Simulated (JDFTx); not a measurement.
# Geometry relaxation of SnSb (part 1 of 2)

SnSb (R-3m, 2 atoms in the cell), computed with Kohn-Sham DFT of a periodic cell, LDA, PseudoDojo-SR-LDA-0.4.1-standard, no spin polarisation (JDFTx 1.7.0 (patched build)).

The structure derives from an entry of the Crystallography Open Database.

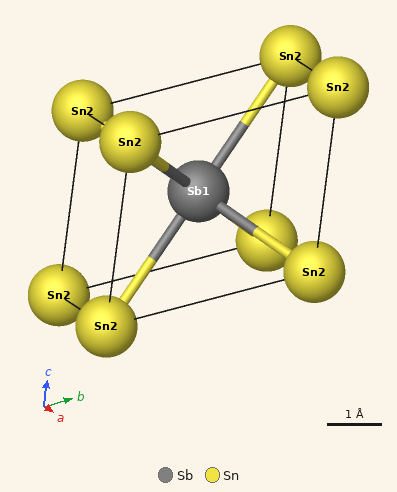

**Figure 1.** The starting structure (ball-and-stick view of the reduced cell, seen slightly off an axis; atoms are numbered from 1 in the order of the input). Near neighbours in the crystal (not all of them lie inside the picture): Sb has 6 Sn at 3.06 Å; Sn has 6 Sb at 3.06 Å.

## Input
```
lattice \
    4.0693639815    -4.0693639815     0.0000000000 \
    2.3494483902     2.3494483902    -4.6988967803 \
    6.7534038148     6.7534038148     6.7534038148
coords-type Cartesian
ion Sb     0.0000000000     0.0000000001    10.1301057222 1
ion Sn     0.0000000000     0.0000000000     0.0000000000 1

ion-species pseudo/Sb.upf
ion-species pseudo/Sn.upf
elec-cutoff 42 336
elec-ex-corr lda-PW
kpoint-folding 6 6 6
elec-smearing Fermi 0.0018374661
elec-n-bands 21
electronic-SCF nIterations 100 energyDiffThreshold 1e-09
electronic-minimize nIterations 30 energyDiffThreshold 1e-7
forces-output-coords Cartesian
lattice-minimize nIterations 40 energyDiffThreshold 1e-6

dump-name run.$VAR
dump End Ecomponents EigStats BandEigs Kpoints Forces Stress
```

Run on 1 thread of Intel Xeon (Sapphire Rapids), 16 GiB of memory available, shared host.

Command:
```bash
jdftx -c 1 -i SnSb.in -o SnSb.out
```

## Output
```
*************** JDFTx 1.7.0 (patched build) ***************

Input parsed successfully to the following command list (including defaults):
[... the input with its defaults ...]

---------- Setting up symmetries ----------

Non-trivial transmission matrix:
[   1   0   0  ]
[  -1   1   0  ]
[   0  -1   1  ]
with reduced lattice vectors:
[      8.138728     -4.069364      0.000000  ]
[      0.000000      7.048345     -4.698897  ]
[      0.000000      0.000000      6.753404  ]

Found 12 point-group symmetries of the bravais lattice
Found 12 space-group symmetries with basis
Applied RMS atom displacement 2.50003e-11 bohrs to make symmetries exact.

---------- Initializing the Grid ----------
R =
[      4.06936     -4.06936            0  ]
[      2.34945      2.34945      -4.6989  ]
[       6.7534       6.7534       6.7534  ]
unit cell volume = 387.406
G =
[   0.772011   0.445721   0.310124  ]
[  -0.772011   0.445721   0.310124  ]
[ -1.7443e-18  -0.891441   0.310124  ]
Minimum fftbox size, Smin = [  68  68  68  ]
Chosen fftbox size, S = [  70  70  70  ]

---------- Initializing tighter grid for wavefunction operations ----------
R =
[      4.06936     -4.06936            0  ]
[      2.34945      2.34945      -4.6989  ]
[       6.7534       6.7534       6.7534  ]
unit cell volume = 387.406
G =
[   0.772011   0.445721   0.310124  ]
[  -0.772011   0.445721   0.310124  ]
[ -1.7443e-18  -0.891441   0.310124  ]
Minimum fftbox size, Smin = [  52  52  52  ]
Chosen fftbox size, S = [  54  54  54  ]

---------- Exchange Correlation functional ----------
Initalized Slater LDA exchange.
Initalized Perdew-Wang LDA correlation.

---------- Setting up pseudopotentials ----------
Width of ionic core gaussian charges (only for fluid interactions / plotting) set to 0

Reading pseudopotential file 'pseudo/Sb.upf':
  'Sb' pseudopotential, 'SLA  PW   NOGX NOGC' functional
  Generated using ONCVPSP code by D. R. Hamann
  15 valence electrons, 3 orbitals, 6 projectors, 1001 radial grid points, with lMax = 2
    4D    l: 2   occupation: 10.0   eigenvalue: -1.233245
    5S    l: 0   occupation:  2.0   eigenvalue: -0.480876
    5P    l: 1   occupation:  3.0   eigenvalue: -0.183477
  Core radius for overlap checks: 2.05 bohrs.

Reading pseudopotential file 'pseudo/Sn.upf':
  'Sn' pseudopotential, 'SLA  PW   NOGX NOGC' functional
  Generated using ONCVPSP code by D. R. Hamann
  14 valence electrons, 3 orbitals, 6 projectors, 1001 radial grid points, with lMax = 2
    4D    l: 2   occupation: 10.0   eigenvalue: -0.951956
    5S    l: 0   occupation:  2.0   eigenvalue: -0.397282
    5P    l: 1   occupation:  2.0   eigenvalue: -0.142135
  Core radius for overlap checks: 2.33 bohrs.

Initialized 2 species with 2 total atoms.

Folded 1 k-points by 6x6x6 to 216 k-points.

---------- Setting up k-points, bands, fillings ----------
Reduced to 32 k-points under symmetry.
Computing the number of bands and number of electrons
Calculating initial fillings.
nElectrons:  29.000000   nBands: 21   nStates: 32

----- Setting up reduced wavefunction bases (one per k-point) -----
average nbasis = 5037.106 , ideal nbasis = 5036.564

---------- Setting up ewald sum ----------
Optimum gaussian width for ewald sums = 2.630304 bohr.
Real space sum over 1331 unit cells with max indices [  5  5  5  ]
Reciprocal space sum over 2197 terms with max indices [  6  6  6  ]

---------- Allocating electronic variables ----------
Initializing wave functions:  linear combination of atomic orbitals
Note: number of bands (21) exceeds available atomic orbitals (18)
Sb pseudo-atom occupations:   s ( 2 )  p ( 3 )  d ( 10 )
Sn pseudo-atom occupations:   s ( 2 )  p ( 2 )  d ( 10 )
	FillingsUpdate:  mu: +0.377820038  nElectrons: 29.000000
LCAOMinimize: Iter:   0  F: -148.2342221852412649  |grad|_K:  4.840e-04  alpha:  1.000e+00
	FillingsUpdate:  mu: +0.375818910  nElectrons: 29.000000
LCAOMinimize: Iter:   1  F: -148.2349579996276248  |grad|_K:  1.996e-05  alpha:  4.407e-01  linmin: -3.234e-02  cgtest:  9.082e-02
LCAOMinimize: Encountered beta<0, resetting CG.
[... 4 lines of inner loops ...]
LCAOMinimize: Iter:   3  F: -148.2349605659838687  |grad|_K:  1.692e-07  alpha:  6.071e-01  linmin: -3.506e-05  cgtest:  6.546e-04
	FillingsUpdate:  mu: +0.375873696  nElectrons: 29.000000
LCAOMinimize: Iter:   4  F: -148.2349605661268299  |grad|_K:  8.763e-09  alpha:  7.127e-01  linmin:  8.093e-03  cgtest: -2.166e-01
LCAOMinimize: Converged (|Delta F|<1.000000e-06 for 2 iters).

--------- Lattice Minimization ---------

-------- Electronic minimization -----------
Will mix electronic density at each iteration.
	FillingsUpdate:  mu: +0.375873696  nElectrons: 29.000000
	FillingsUpdate:  mu: +0.367807136  nElectrons: 29.000000
SCF: Cycle:  0   F: -148.270017380996734   dF: -3.506e-02   |Residual|: 2.257e-02   |deigs|: 1.310e-01
	FillingsUpdate:  mu: +0.367430634  nElectrons: 29.000000
SCF: Cycle:  1   F: -148.270407560108197   dF: -3.902e-04   |Residual|: 1.281e-02   |deigs|: 4.914e-03
	FillingsUpdate:  mu: +0.367396015  nElectrons: 29.000000
SCF: Cycle:  2   F: -148.270444889024105   dF: -3.733e-05   |Residual|: 3.054e-03   |deigs|: 2.213e-03
	FillingsUpdate:  mu: +0.367619892  nElectrons: 29.000000
SCF: Cycle:  3   F: -148.270450264816532   dF: -5.376e-06   |Residual|: 9.287e-04   |deigs|: 9.220e-04
	FillingsUpdate:  mu: +0.367634991  nElectrons: 29.000000
SCF: Cycle:  4   F: -148.270451155924547   dF: -8.911e-07   |Residual|: 2.875e-04   |deigs|: 1.491e-04
	FillingsUpdate:  mu: +0.367653070  nElectrons: 29.000000
SCF: Cycle:  5   F: -148.270451584943231   dF: -4.290e-07   |Residual|: 1.256e-04   |deigs|: 9.093e-05
	FillingsUpdate:  mu: +0.367663780  nElectrons: 29.000000
SCF: Cycle:  6   F: -148.270451762012215   dF: -1.771e-07   |Residual|: 3.728e-05   |deigs|: 6.362e-05
	FillingsUpdate:  mu: +0.367663457  nElectrons: 29.000000
SCF: Cycle:  7   F: -148.270451853647586   dF: -9.164e-08   |Residual|: 1.855e-05   |deigs|: 3.000e-05
	FillingsUpdate:  mu: +0.367663374  nElectrons: 29.000000
SCF: Cycle:  8   F: -148.270451892243642   dF: -3.860e-08   |Residual|: 6.194e-06   |deigs|: 3.483e-05
	FillingsUpdate:  mu: +0.367663356  nElectrons: 29.000000
SCF: Cycle:  9   F: -148.270451911259244   dF: -1.902e-08   |Residual|: 1.521e-06   |deigs|: 1.772e-05
	FillingsUpdate:  mu: +0.367663320  nElectrons: 29.000000
SCF: Cycle: 10   F: -148.270451918919491   dF: -7.660e-09   |Residual|: 9.600e-07   |deigs|: 9.904e-06
	FillingsUpdate:  mu: +0.367663303  nElectrons: 29.000000
SCF: Cycle: 11   F: -148.270451922870222   dF: -3.951e-09   |Residual|: 8.337e-07   |deigs|: 1.155e-05
	FillingsUpdate:  mu: +0.367663319  nElectrons: 29.000000
SCF: Cycle: 12   F: -148.270451924712376   dF: -1.842e-09   |Residual|: 1.164e-06   |deigs|: 7.573e-06
	FillingsUpdate:  mu: +0.367663324  nElectrons: 29.000000
SCF: Cycle: 13   F: -148.270451925758437   dF: -1.046e-09   |Residual|: 2.268e-07   |deigs|: 6.992e-06
	FillingsUpdate:  mu: +0.367663324  nElectrons: 29.000000
SCF: Cycle: 14   F: -148.270451926145427   dF: -3.870e-10   |Residual|: 2.542e-07   |deigs|: 3.392e-06
	FillingsUpdate:  mu: +0.367663325  nElectrons: 29.000000
SCF: Cycle: 15   F: -148.270451926376040   dF: -2.306e-10   |Residual|: 2.613e-07   |deigs|: 3.299e-06
SCF: Converged (|Delta E|<1.000000e-09 for 2 iters).

Setting wave functions to eigenvectors of Hamiltonian
# Lattice vectors:
R =
[      4.06936     -4.06936            0  ]
[      2.34945      2.34945      -4.6989  ]
[       6.7534       6.7534       6.7534  ]
unit cell volume = 387.406

# Strain tensor in Cartesian coordinates:
[            0            0            0  ]
[            0            0            0  ]
[            0            0            0  ]

# Stress tensor in Cartesian coordinates [Eh/a0^3]:
[  7.72577e-05            0            0  ]
[            0  7.72577e-05            0  ]
[            0            0   9.8345e-05  ]

# Ionic positions in cartesian coordinates:
ion Sb   0.000000000000000   0.000000000075000  10.130105722199998 1
ion Sn   0.000000000000000   0.000000000025000  -0.000000000000001 1

# Forces in Cartesian coordinates:
force Sb   0.000000000000000  -0.000000000000000  -0.000000000000000 1
force Sn  -0.000000000000000   0.000000000000000   0.000000000000000 1

# Energy components:
   Eewald =     -103.1783877346244083
       EH =       39.3046192254479649
     Eloc =     -119.6137754385723895
      Enl =      -41.5779787831169898
      Exc =      -44.1008177379913491
 Exc_core =       21.0494555266826957
       KE =       99.8467566780957725
-------------------------------------
     Etot =     -148.2701282640787213
       TS =        0.0003236622973307
-------------------------------------
        F =     -148.2704519263760403

LatticeMinimize: Iter:   0  F: -148.270451926376040  |grad|_K:  7.812e-03

#--- Lowdin population analysis ---
# oxidation-state Sb +0.053
# oxidation-state Sn -0.005

-------- Electronic minimization -----------
Will mix electronic density at each iteration.
	FillingsUpdate:  mu: +0.367663325  nElectrons: 29.000000
	FillingsUpdate:  mu: +0.368728734  nElectrons: 29.000000
SCF: Cycle:  0   F: -148.270511685907195   dF: -2.795e-06   |Residual|: 1.433e-04   |deigs|: 2.272e-06
	FillingsUpdate:  mu: +0.368719247  nElectrons: 29.000000
SCF: Cycle:  1   F: -148.270511745737423   dF: -5.983e-08   |Residual|: 6.821e-05   |deigs|: 3.588e-05
	FillingsUpdate:  mu: +0.368710609  nElectrons: 29.000000
SCF: Cycle:  2   F: -148.270511760434999   dF: -1.470e-08   |Residual|: 3.265e-05   |deigs|: 3.184e-05
	FillingsUpdate:  mu: +0.368711102  nElectrons: 29.000000
SCF: Cycle:  3   F: -148.270511761942913   dF: -1.508e-09   |Residual|: 2.127e-05   |deigs|: 3.732e-06
	FillingsUpdate:  mu: +0.368709275  nElectrons: 29.000000
SCF: Cycle:  4   F: -148.270511762414714   dF: -4.718e-10   |Residual|: 5.061e-06   |deigs|: 2.619e-06
	FillingsUpdate:  mu: +0.368709819  nElectrons: 29.000000
SCF: Cycle:  5   F: -148.270511762550768   dF: -1.361e-10   |Residual|: 2.692e-06   |deigs|: 2.218e-06
SCF: Converged (|Delta E|<1.000000e-09 for 2 iters).

Setting wave functions to eigenvectors of Hamiltonian
LatticeMinimize: 	Wolfe criterion not satisfied: alpha: 1  (E-E0)/|gdotd0|: -0.980473  gdotd/gdotd0: 0.960122 (taking cubic step)

-------- Electronic minimization -----------
Will mix electronic density at each iteration.
	FillingsUpdate:  mu: +0.368709819  nElectrons: 29.000000
	FillingsUpdate:  mu: +0.370847801  nElectrons: 29.000000
SCF: Cycle:  0   F: -148.270623984021881   dF: -1.141e-05   |Residual|: 2.943e-04   |deigs|: 5.481e-06
	FillingsUpdate:  mu: +0.370828794  nElectrons: 29.000000
SCF: Cycle:  1   F: -148.270624091420274   dF: -1.074e-07   |Residual|: 1.353e-04   |deigs|: 7.337e-05
	FillingsUpdate:  mu: +0.370811766  nElectrons: 29.000000
SCF: Cycle:  2   F: -148.270624138206330   dF: -4.679e-08   |Residual|: 5.671e-05   |deigs|: 5.990e-05
	FillingsUpdate:  mu: +0.370813388  nElectrons: 29.000000
SCF: Cycle:  3   F: -148.270624142577901   dF: -4.372e-09   |Residual|: 2.125e-05   |deigs|: 1.248e-05
	FillingsUpdate:  mu: +0.370810196  nElectrons: 29.000000
SCF: Cycle:  4   F: -148.270624144159797   dF: -1.582e-09   |Residual|: 9.629e-06   |deigs|: 7.118e-06
	FillingsUpdate:  mu: +0.370810297  nElectrons: 29.000000
SCF: Cycle:  5   F: -148.270624144521719   dF: -3.619e-10   |Residual|: 2.340e-06   |deigs|: 1.412e-06
	FillingsUpdate:  mu: +0.370809980  nElectrons: 29.000000
SCF: Cycle:  6   F: -148.270624144712855   dF: -1.911e-10   |Residual|: 3.617e-06   |deigs|: 1.870e-06
SCF: Converged (|Delta E|<1.000000e-09 for 2 iters).

Setting wave functions to eigenvectors of Hamiltonian
# Lattice vectors:
R =
[      4.06249     -4.06249            0  ]
[      2.34548      2.34548     -4.69096  ]
[      6.73889      6.73889      6.73889  ]
unit cell volume = 385.269

# Strain tensor in Cartesian coordinates:
[  -0.00168897            0            0  ]
[            0  -0.00168897 -1.06785e-14  ]
[            0 -1.05297e-14  -0.00214975  ]

# Stress tensor in Cartesian coordinates [Eh/a0^3]:
[  6.77765e-05            0            0  ]
[            0  6.77765e-05            0  ]
[            0            0   8.8116e-05  ]

# Ionic positions in cartesian coordinates:
ion Sb   0.000000000000000   0.000000000074765  10.108328513891022 1
ion Sn   0.000000000000000   0.000000000024958  -0.000000000000001 1

# Forces in Cartesian coordinates:
force Sb   0.000000000000000  -0.000000000000000   0.000000000000000 1
force Sn   0.000000000000000   0.000000000000000  -0.000000000000000 1

# Energy components:
   Eewald =     -103.3687369633146460
       EH =       39.1971598839706630
     Eloc =     -119.3194104558938164
      Enl =      -41.5757063444834500
      Exc =      -44.1042125637788160
 Exc_core =       21.0494555297428292
       KE =       99.8511521508928439
-------------------------------------
     Etot =     -148.2702987628643996
       TS =        0.0003253818484631
-------------------------------------
        F =     -148.2706241447128548

LatticeMinimize: Iter:   1  F: -148.270624144712855  |grad|_K:  6.881e-03  alpha:  3.000e+00  linmin: -9.999e-01

#--- Lowdin population analysis ---
# oxidation-state Sb +0.054
# oxidation-state Sn -0.006

-------- Electronic minimization -----------
Will mix electronic density at each iteration.
	FillingsUpdate:  mu: +0.370809980  nElectrons: 29.000000
	FillingsUpdate:  mu: +0.394587300  nElectrons: 29.000000
SCF: Cycle:  0   F: -148.271171601744328   dF: -1.336e-03   |Residual|: 3.306e-03   |deigs|: 3.761e-04
	FillingsUpdate:  mu: +0.394383522  nElectrons: 29.000000
SCF: Cycle:  1   F: -148.271186221064738   dF: -1.462e-05   |Residual|: 1.430e-03   |deigs|: 8.125e-04
	FillingsUpdate:  mu: +0.394217139  nElectrons: 29.000000
SCF: Cycle:  2   F: -148.271189224800281   dF: -3.004e-06   |Residual|: 5.897e-04   |deigs|: 6.072e-04
	FillingsUpdate:  mu: +0.394210146  nElectrons: 29.000000
SCF: Cycle:  3   F: -148.271189447169860   dF: -2.224e-07   |Residual|: 1.823e-04   |deigs|: 6.837e-05
	FillingsUpdate:  mu: +0.394183204  nElectrons: 29.000000
SCF: Cycle:  4   F: -148.271189532930634   dF: -8.576e-08   |Residual|: 5.652e-05   |deigs|: 6.020e-05
	FillingsUpdate:  mu: +0.394184148  nElectrons: 29.000000
SCF: Cycle:  5   F: -148.271189553316503   dF: -2.039e-08   |Residual|: 2.297e-05   |deigs|: 6.849e-06
	FillingsUpdate:  mu: +0.394182396  nElectrons: 29.000000
SCF: Cycle:  6   F: -148.271189567325195   dF: -1.401e-08   |Residual|: 1.631e-05   |deigs|: 2.449e-06
	FillingsUpdate:  mu: +0.394182615  nElectrons: 29.000000
SCF: Cycle:  7   F: -148.271189571912146   dF: -4.587e-09   |Residual|: 2.704e-06   |deigs|: 3.929e-06
	FillingsUpdate:  mu: +0.394182593  nElectrons: 29.000000
SCF: Cycle:  8   F: -148.271189574663794   dF: -2.752e-09   |Residual|: 3.865e-06   |deigs|: 1.013e-06
	FillingsUpdate:  mu: +0.394182620  nElectrons: 29.000000
SCF: Cycle:  9   F: -148.271189575816749   dF: -1.153e-09   |Residual|: 1.988e-06   |deigs|: 8.342e-07
	FillingsUpdate:  mu: +0.394182637  nElectrons: 29.000000
SCF: Cycle: 10   F: -148.271189576562733   dF: -7.460e-10   |Residual|: 8.994e-07   |deigs|: 9.707e-07
	FillingsUpdate:  mu: +0.394182645  nElectrons: 29.000000
SCF: Cycle: 11   F: -148.271189576751880   dF: -1.891e-10   |Residual|: 5.402e-07   |deigs|: 8.003e-07
SCF: Converged (|Delta E|<1.000000e-09 for 2 iters).

Setting wave functions to eigenvectors of Hamiltonian
# Lattice vectors:
R =
[      4.01356     -4.01356            0  ]
[      2.31723      2.31723     -4.63446  ]
[        6.633        6.633        6.633  ]
unit cell volume = 370.135

# Strain tensor in Cartesian coordinates:
[   -0.0137137            0            0  ]
[            0   -0.0137137 -8.76569e-14  ]
[            0  -8.7547e-14   -0.0178288  ]

# Stress tensor in Cartesian coordinates [Eh/a0^3]:
[ -9.97887e-06            0            0  ]
[            0 -9.97887e-06            0  ]
[            0            0  4.86048e-06  ]

# Ionic positions in cartesian coordinates:
ion Sb  -0.000000000000000   0.000000000073083   9.949498326626637 1
ion Sn  -0.000000000000000   0.000000000024657  -0.000000000000001 1

# Forces in Cartesian coordinates:
force Sb  -0.000000000000000   0.000000000000000  -0.000000000000000 1
force Sn   0.000000000000000  -0.000000000000000   0.000000000000000 1

# Energy components:
   Eewald =     -104.7579719661026587
       EH =       38.4190657116186145
     Eloc =     -117.1779773971309169
      Enl =      -41.5581314656372385
      Exc =      -44.1294468604502370
 Exc_core =       21.0494555278534072
       KE =       99.8841549170720953
-------------------------------------
     Etot =     -148.2708515327769589
       TS =        0.0003380439749122
-------------------------------------
        F =     -148.2711895767518797

LatticeMinimize: Iter:   2  F: -148.271189576751880  |grad|_K:  7.578e-04  alpha:  1.000e+00  linmin:  4.742e-01

#--- Lowdin population analysis ---
# oxidation-state Sb +0.061
# oxidation-state Sn -0.010
```
